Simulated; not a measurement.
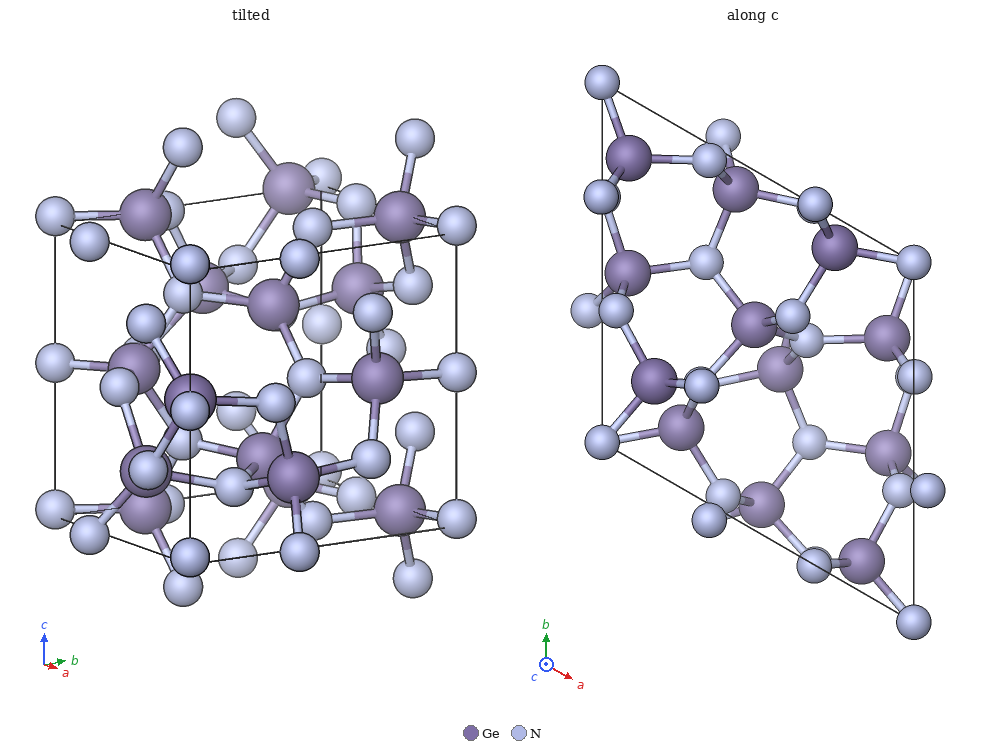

A ball-and-stick picture of a crystal structure, seen slightly off an axis and along the c axis. The lines enclose the conventional unit cell; boundary atoms appear with their images. Some neighbours outside the box are added.

Ge3N4, space group P31c (No. 159), a = 8.21 Å, b = 8.21 Å, c = 5.94 Å, α = 90.00°, β = 90.00°, γ = 120.00°.

The numbers come from DFT, r2SCAN, plane waves, PAW, using an energy cutoff of 500 eV, Brillouin-zone sampling on a 6×6×4 mesh, no spin polarisation.

> What does the calculation say: metal or gapped?

A semiconductor at this level, with a gap of 2.77 eV, indirect; the smallest direct gap is 2.82 eV.

> What pressure does the calculation give for this cell?

The computed pressure is 0.0 GPa, close to zero.

Provenance: a structure listed in the Materials Project. Earlier steps of the study may have refined or changed the cell and positions. The program was used for an electronic-structure calculation on it.

Time and hardware: the r2SCAN single point behind this (28 atoms in its input) took 5.9 s of wall time on one NVIDIA H100 GPU, with 4 threads of AMD EPYC 7R13 (Zen 3). The host was shared, so the time is rough. The program was a development build.
